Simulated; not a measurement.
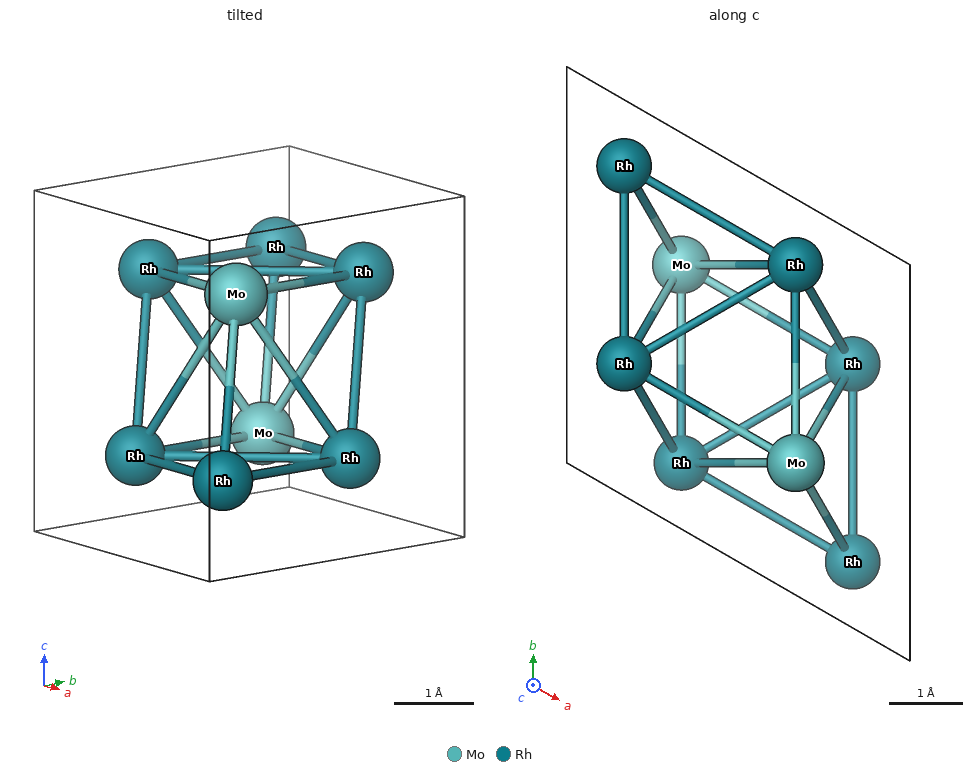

An orthographic ball-and-stick view of the structure, slightly off an axis and along the c axis. The parallelepiped is the conventional unit cell. Cell: a = 5.50 Å, b = 5.50 Å, c = 4.37 Å, α = 90.00°, β = 90.00°, γ = 120.00°.

The cell started as a structure as deposited in the Crystallography Open Database. Earlier steps of the study, as a rule a relaxation of our own, may have changed the cell and positions, so they can lie some per cent off the listed ones. It went into a calculation with the program.

> What structure is drawn here?

Chemical formula MoRh3. The atoms follow space group P6_3/mmc (No. 194); the Bravais lattice is primitive hexagonal. One cell contains 2 Mo, 6 Rh, 8 atoms in all. The neighbours of Mo are twelve Rh in an anticuboctahedral arrangement at about 2.7 Å. Around each Rh lie eight Rh and four Mo in an anticuboctahedral arrangement (about 2.7 to 2.8 Å to Rh, 2.7 Å to Mo). The bonds build a three-dimensional framework.

Electronic-structure method: DFT PBE, scalar-relativistic, plane waves, PAW. Parameters: a kinetic-energy cutoff of 420 eV, 12×12×8 k-mesh, Gaussian smearing of 0.1 eV, no spin polarisation.

> What does the calculation say: metal or gapped?

A metal: bands cross the Fermi level.

> How charged are the atoms, by the Bader scheme?

Mo +0.96 e; Rh -0.32 e.

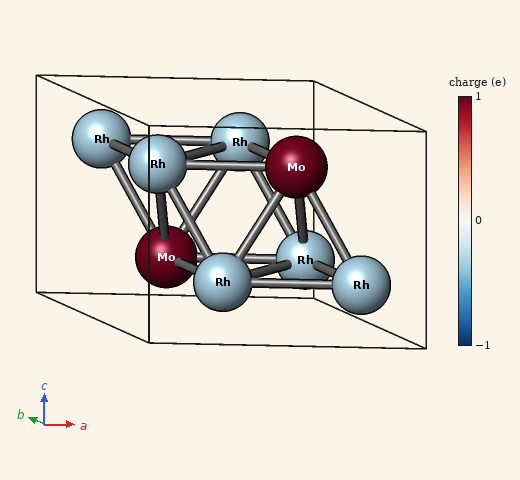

The atoms coloured by those charges. The run's cell of 8 atoms is drawn.

> Are forces and stress small enough to call this relaxed?

Yes. All forces vanish to within 0.01 eV/Å. The pressure is 0.0 GPa, close to zero.

Timing: a run of the PBE single point behind this (8 atoms in its input) took 4.1 min on one thread of Arm Neoverse V2, with a peak memory of 1.1 GiB. The command was `dft run input.yaml --threads 1 --pin off --max-ram 2560MiB --backend cpu --events-out ev --progress --plain --runs-dir out`. The host was shared with other jobs. The program was a development build.
